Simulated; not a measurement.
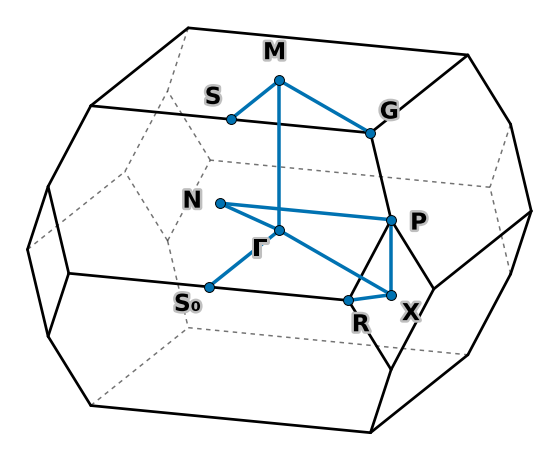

For CaP2Pd2, the input geometry of an electronic-structure calculation (not necessarily at equilibrium): the figure shows the first Brillouin zone with its special points and a band path. Symmetry computed with spglib at a tolerance of 0.002 Å; standard conventional cell.

Labels and path follow the convention of Hinuma et al. (2017), as computed by seekpath.

Which Bravais lattice has this zone?

Answer. A body-centred tetragonal lattice (tI; extended symbol tI2). The zone is a truncated octahedron in its combinatorial type: 14 faces (6 with 4 edges, 8 with 6 edges), 36 edges, 24 vertices.

In which order does the conventional band path visit the special points?

Answer. Γ–X–P–N–Γ–M–S | S₀–Γ | X–R | G–M

Time and hardware: the run behind this (5 atoms in its input) needed 2 min of wall time on 2 threads of Arm Neoverse V2. The host was shared, and the program was a development build.
